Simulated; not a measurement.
# Li$_{3}$Hg: 6 runs along one coordinate

System: Li$_{3}$Hg (4 atoms in the cell).
Method: DFT PBE, scalar-relativistic, plane waves, PAW, no spin polarisation.

The 6 runs differ only in the geometry, by an even scaling of the cell at fixed fractional positions. The structure derives from an entry of the Crystallography Open Database.

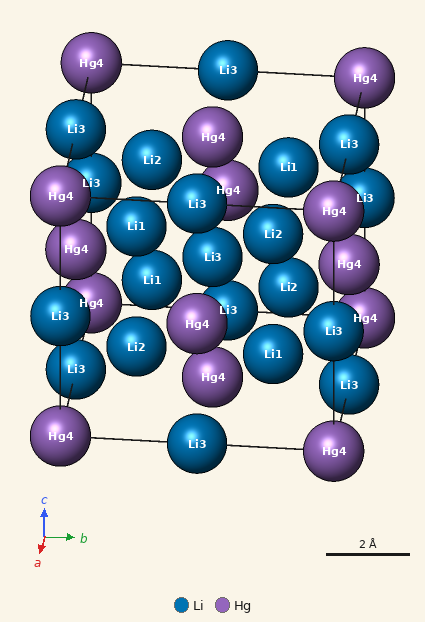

Figure 1. The structure of run 4 (spheres-only view of the cell 4 times as large as that of the calculation, set on its symmetry axes, seen at an oblique angle; atoms are numbered from 1 in the order of the input).

**Input of run 4**
```yaml
crystal:
  lattice:
    - [0.0, 3.34243584, 3.34243584]
    - [3.34243584, 0.0, 3.34243584]
    - [3.34243584, 3.34243584, 0.0]
  atoms:
    - { symbol: Li, position: [0.25, 0.25, 0.25] }
    - { symbol: Li, position: [0.75, 0.75, 0.75] }
    - { symbol: Li, position: [0.5, 0.5, 0.5] }
    - { symbol: Hg, position: [0.0, 0.0, 0.0] }
basis:
  ecutwfc: 420
kpoints:
  mp_grid: { grid: [12, 12, 12] }
hamiltonian:
  xc: pbe
scf:
  occupations: { method: gaussian, width: 0.1 }
output:
  forces: true
  stress: true
  eigenvalues: true
```

Run 2 differs from it as follows:
```diff
-    - [0.0, 3.34243584, 3.34243584]
-    - [3.34243584, 0.0, 3.34243584]
-    - [3.34243584, 3.34243584, 0.0]
+    - [0.0, 3.24736695, 3.24736695]
+    - [3.24736695, 0.0, 3.24736695]
+    - [3.24736695, 3.24736695, 0.0]
```

**Results, with one run withheld**

```csv
run,volume per atom (Å³),"free energy per atom, from the lowest run given (meV)",pressure (GPa)
1,15.640,18.81,3.63
2,17.122,?,?
3,17.233,0.00,0.41
4,18.671,5.17,−1.43
5,19.226,11.07,−1.96
6,19.989,21.87,−2.55
```

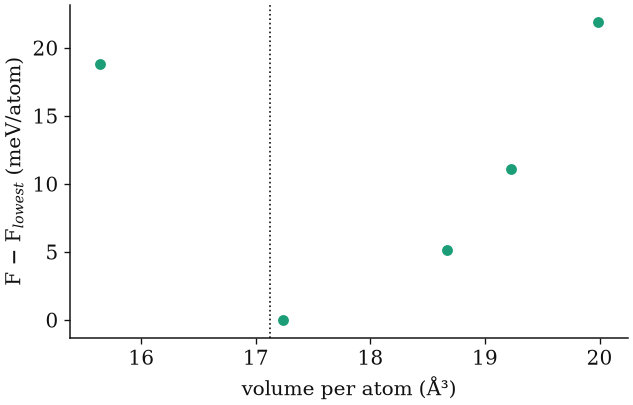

Figure 2. Free energy per atom of the runs given; the dotted line marks run 2.

Fit the runs given and predict run 2.

A cubic polynomial in V^(−2/3) (the Birch–Murnaghan form), fitted to the 5 runs given, misses them by under 0.01 meV per atom. With x = V^(−2/3) − 0.14540 Å⁻², it reads F = 0.87468 − 830.21 x + 1.4116e+05 x² + 98780 x³ (meV per atom). At run 2 it gives 0.35 meV per atom, and the run itself gives 0.34. The slope of the fit gives a pressure −dF/dV of 0.59 GPa there, and the run prints 0.59 GPa. The fit has its minimum at 17.504 Å³ per atom, where V d²F/dV² gives 25.4 GPa: the bulk modulus at this level, since symmetry fixes the shape and the positions.

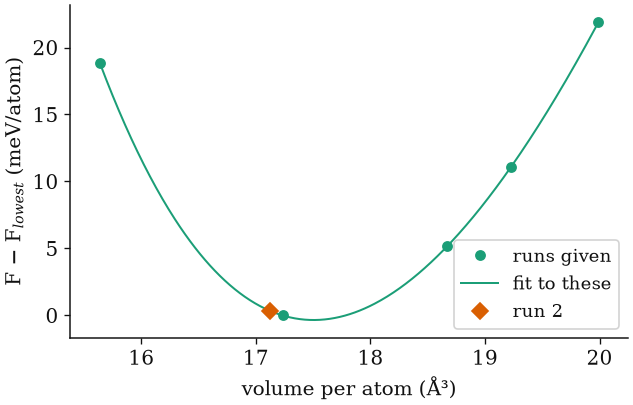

Figure 3. The fit and the withheld run.

**Output, shortened to warnings, some set-up lines, iterations and results (run 2)**
```
Basis set: ecut = 420 eV, 1363 PW (Γ), exchange–correlation on 64×64×64 points (8 copies of the dense FFT grid, shifted against one another)
Symmetry: 48 space group operations
k-points: 72 of 1728
Initial density: superposition of atomic densities (neutral atoms: chi_scale 0, normalization atom), corrected by the library's trained network
[...]
SCF iter   1: F=—  HF=-14428.663834 eV  |F-HF|=—  |Δ(HF+E_count)|=         —  Δρ=1.34e-3  dr2=2.51e-3  ethr=1.77e-3  ⟨swp⟩=4.5  Hψ=5581  notcnv=0
SCF iter   2: F=—  HF=-14428.663881 eV  |F-HF|=—  |Δ(HF+E_count)|=   4.65e-5  Δρ=7.57e-4  dr2=8.85e-4  ethr=8.65e-6  ⟨swp⟩=1.6  Hψ=2029  notcnv=0
SCF iter   3: F=—  HF=-14428.663622 eV  |F-HF|=—  |Δ(HF+E_count)|=   2.59e-4  Δρ=2.29e-4  dr2=1.00e-4  ethr=3.05e-6  ⟨swp⟩=2.0  Hψ=1500  notcnv=0
SCF iter   4: F=—  HF=-14428.663591 eV  |F-HF|=—  |Δ(HF+E_count)|=   3.05e-5  Δρ=1.05e-4  dr2=8.14e-6  ethr=3.46e-7  ⟨swp⟩=2.0  Hψ=1801  notcnv=0  defer=2
SCF iter   5: F=—  HF=-14428.663586 eV  |F-HF|=—  |Δ(HF+E_count)|=   5.74e-6  Δρ=2.26e-5  dr2=4.25e-7  ethr=2.81e-8  ⟨swp⟩=2.6  Hψ=2255  notcnv=0  defer=2
SCF iter   6: F=-14428.663586 eV  HF=-14428.663586 eV  |F-HF|=4.52e-8  |Δ(HF+E_count)|=   2.72e-9  Δρ=6.80e-6  dr2=7.17e-8  ethr=3.45e-10  ⟨swp⟩=6.0  Hψ=5019  notcnv=0
SCF 1 converged in 6 iterations: F = -14428.663586 eV  dr2 = 7.17e-8
SCF converged after 6 iterations
Free energy (F): -14428.663586 eV
Harris-Foulkes:  -14428.663586 eV  (|F-HF|=4.52e-8)
Internal energy: -14428.655292 eV  (E = F + TS)
E sigma→0 (E₀):  -14428.659439 eV
Entropy (-TS):   -0.008294 eV (-2.074 meV/atom)
Fermi energy:    6.577609 eV
--- Per-component energies (eV) ---
  E_band       = -784.100460
  E_kinetic    = 669.689309
  E_local      = -3811.997643  (includes V_loc(G=0)·N_el)
  E_nonlocal   = -29.771466
  E_hartree    = 1585.221981
  E_xc         = -253.285776
  E_vxc        = -304.711696  (∫ρ·V_xc dr)
  E_paw        = -10006.166283  (= ΣΔE_a)
  E_vpaw       = -477.764763  (= ΣTr[D̂ρ^β])
  E_aug_tail   = 0.001000  (compensation charges beyond the density's cutoff)
  E_ewald      = -2582.346414
  E_smearing   = -0.008294  (= −TS)
  E_closure    = -0.000000  (closes the sum)
  Σ components = -14428.663586   (vs F -14428.663586, Δ=0.00e0)
--- Forces (eV/Å), atoms counted from 1 ---
  atom   1  Li     0.00000000    -0.00000000     0.00000000
  atom   2  Li    -0.00000000    -0.00000000    -0.00000000
  atom   3  Li     0.00000000    -0.00000000    -0.00000000
  atom   4  Hg    -0.00000000     0.00000000    -0.00000000
  max |Σ_I F_I| component: 1.85e-17 eV/Å
--- Stress (GPa, compression-positive) ---
        0.587857      -0.000000      -0.000000
       -0.000000       0.587857      -0.000000
       -0.000000       0.000000       0.587857
  P = ⅓ Tr σ = 0.5879 GPa (5.879 kbar)
```

Notes: Spin–orbit coupling is left out, which matters for Hg.

Run times: 6 timed runs behind this (PBE single point; inputs of 4 atoms) needed 3.7 to 5.2 s of wall time each (median 4.4 s), on one thread (processor not recorded). The program was a development build.
